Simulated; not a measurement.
Na

```
Na
1.0
     0.00000   -3.68097    0.00000
     0.00000    0.00000   -5.16907
     3.68097    0.00000    0.00000
Na
2
Direct
  0.50000 0.50000 0.14082
  0.00000 0.00000 0.85918
```

Space group Pmmn; a structure from a database of computed crystals, not necessarily the ambient phase; changed on purpose from its base cell (mode 4 frozen in at -0.395 Å, equal normal strain along x, y and z +0.0167).

Theory: DFT LDA, scalar-relativistic, plane waves, PAW.

Question: What will maps of the valence pseudo-density and electron localisation function show?

Answer: Na–Na (3.34 Å): the density is about 0.04 e/Å³ at the midpoint; the ELF is about 0.30 at the midpoint.
Na–Na (3.68 Å): the density is about 0.02 e/Å³ at the midpoint; the ELF is about 0.35 at the midpoint.

Question: Does the calculation make it a metal, or give it a gap?

Answer: It has no gap at the Fermi level at this level of theory.

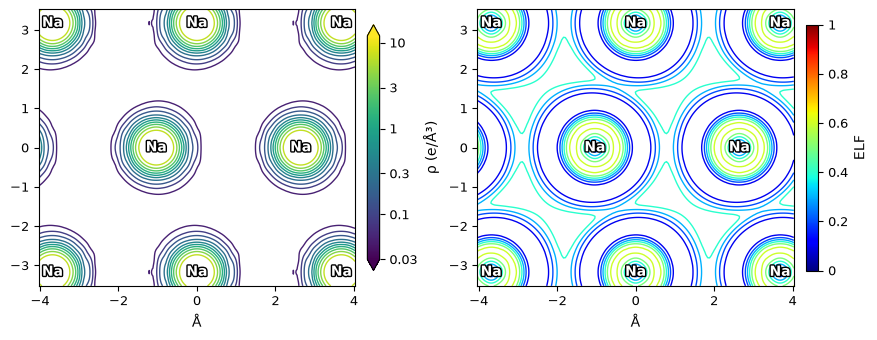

Computed valence pseudo-density and electron localisation function on the (11̄0) plane of the conventional cell, in this order. 

In a PAW calculation such maps are meaningful between the atoms, not at the nuclei.

Timing: the LDA single point behind this (2 atoms in its input) took 39 s of wall time on one thread of Arm Neoverse N1, with a peak memory of 0.52 GiB. The command was `dft run input.yaml --threads 1 --pin off --max-ram 2048MiB --backend cpu --events-out ev --progress --plain --runs-dir out`. The host was shared, and the program was a development build.
